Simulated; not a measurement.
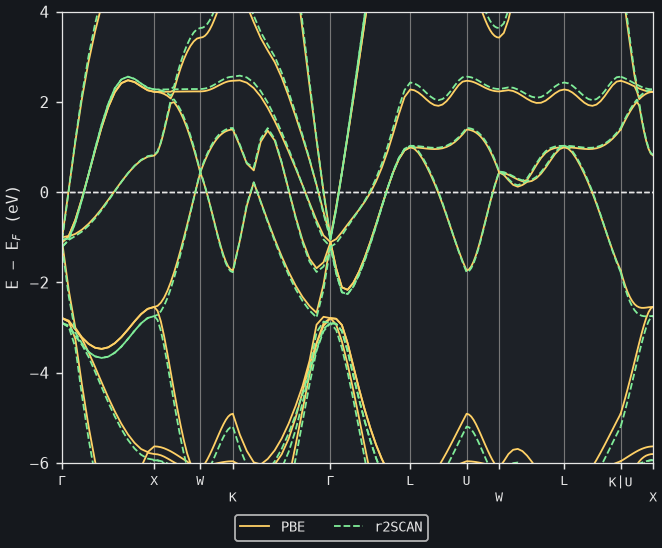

Band structures of rocksalt WC, space group Fm-3m (No. 225), 2 atoms in the primitive cell (cubic a = 4.385 Å), by two methods on the same cell. Each is counted from its own Fermi level.

**How do the methods compare?**

Both give a metal. Levels within 1 eV of the Fermi level in either run differ by 0.03 eV on average and by 0.11 eV at most (between Γ and L). Filled levels 1 to 5 eV under it lie 0.14 eV deeper on average in r2SCAN than in PBE.

Settings. PBE: built-in PAW, no spin polarisation, no spin-orbit coupling, 10×10×10 k mesh, 420 eV cutoff, Fermi-Dirac smearing of 0.05 eV. r2SCAN: built-in PAW, no spin polarisation, no spin-orbit coupling, 10×10×10 k mesh, 500 eV cutoff, Fermi-Dirac smearing of 0.05 eV.

The cell is at −1 GPa in PBE and −5 GPa in r2SCAN. Spin-orbit coupling is left out, which matters for W. The usual form of WC is hexagonal. r2SCAN: the PAW data sets were made with another functional.

Wall times with 2 atoms in the input: PBE band structure, 0.99 s; r2SCAN band structure, 2 s. They ran on 2 threads of Arm Neoverse V2. The times give a sense of scale, and aren't a controlled comparison. The hosts were shared, and the program was a development build.
